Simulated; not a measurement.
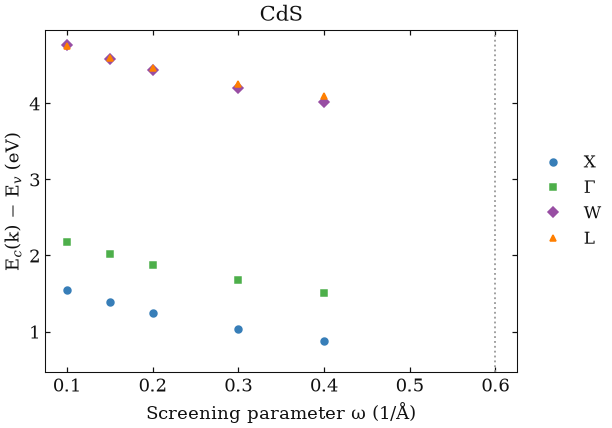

Lowest conduction level at each named k point, counted from the valence-band top at L. One run is left out (dotted line).

System: rocksalt CdS, space group Fm-3m, 2 atoms in the primitive cell; cubic a = 5.506 Å. The screening parameter of a hybrid of HSE form with 25 % short-range exact exchange is varied; a larger ω cuts the exact exchange off at shorter range. The program; built-in PAW, no spin polarisation, no spin-orbit coupling, 4×4×4 k mesh, 420 eV cutoff, Fermi-Dirac smearing of 0.05 eV.

```csv
screening,X (eV),Γ (eV),W (eV),L (eV)
ω = 0.1 Å⁻¹,1.55,2.17,4.76,4.76
ω = 0.15 Å⁻¹,1.38,2.01,4.59,4.60
ω = 0.2 Å⁻¹,1.25,1.88,4.44,4.46
ω = 0.3 Å⁻¹,1.03,1.67,4.20,4.25
ω = 0.4 Å⁻¹,0.88,1.51,4.02,4.09
```

> Estimate the values at ω = 0.6 Å⁻¹.

Fits through the other points give 0.81 eV at X, 1.40 eV at Γ, 3.91 eV at W and 4.01 eV at L (parabolas). The run itself gives 0.67, 1.27, 3.79 and 3.88 eV; the largest miss is 0.14 eV, at X, as the fit has to reach past the other points.

The k mesh is coarse, so the values aren't converged, least of all with exact exchange. The PAW data sets were made with another functional. The usual form of CdS is wurtzite or zincblende.

Run times: 6 timed runs behind this (inputs of 2 atoms) took 12 to 14 s of wall time each (median 13 s), on 2 threads of AMD EPYC 7R43 (Zen 3). Launch command: `dft run input.yaml --threads 2 --pin off --max-ram 5632MiB --backend cpu --events-out ev --progress --plain --runs-dir out`. The hosts were shared, so the times are rough. The program was a development build.
